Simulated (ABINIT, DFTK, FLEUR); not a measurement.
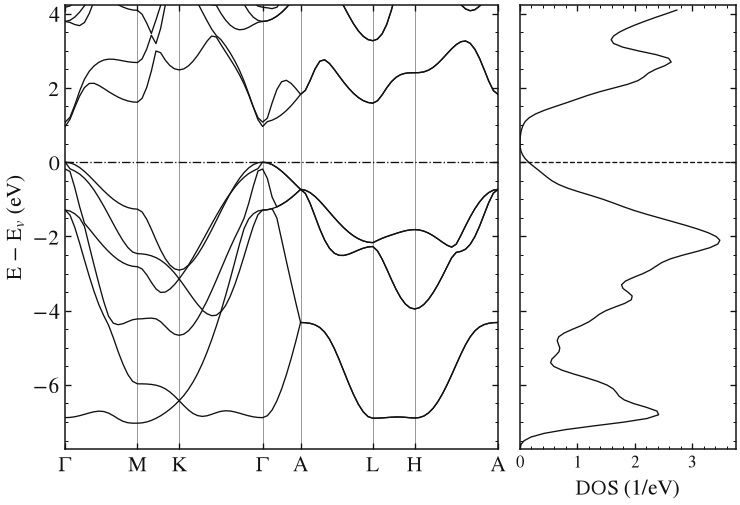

Band structure and density of states. Energies are counted from the top of the valence band. The path runs straight from each named point to the next. The DOS curve is built from the levels of the k mesh with Gaussians 0.55 eV wide, which also blur the band edges; ripples of that width can come from the mesh.

Question: Which of these calculations gave it?
A. wurtzite GaAs, space group P6_3mc (No. 186), 4 atoms in the cell (a = 3.994 Å, c = 6.586 Å (hexagonal axes)); r2SCAN
B. fcc Pd, space group Fm-3m, 1 atom in the primitive cell (cubic a = 3.893 Å); LDA
C. antifluorite-type K$_{2}$Se, space group Fm-3m, 3 atoms in the primitive cell (cubic a = 7.676 Å); PBEsol

Answer: A. The material is gapped. The gap along this path is 0.96 eV and direct: both edges lie at Γ. Two bands meet at the valence-band top at Γ: it is doubly degenerate (spin aside). The next level lies only 0.19 eV lower. The top valence band spans 2.9 eV and the lowest conduction band 2.4 eV. A hexagonal (primitive) lattice: the path Γ–M–K–Γ–A–L–H–A runs through the special points of its Brillouin zone.

Method: r2SCAN, JTH PAW PBE v2.0, no spin polarisation, no spin-orbit coupling, 8×8×4 k mesh, 544 eV cutoff, Fermi-Dirac smearing of 0.05 eV (ABINIT 10.8.3 (patched build)).

The PAW data sets were made with another functional. Spin-orbit coupling is left out, which matters for As. LDA, GGA and most meta-GGA functionals understate gaps. The usual form of GaAs is zincblende.

Wall time: r2SCAN band structure in ABINIT (4 atoms), 13 min on one thread of Arm Neoverse V2. The hosts were shared with other jobs, which can slow a run.
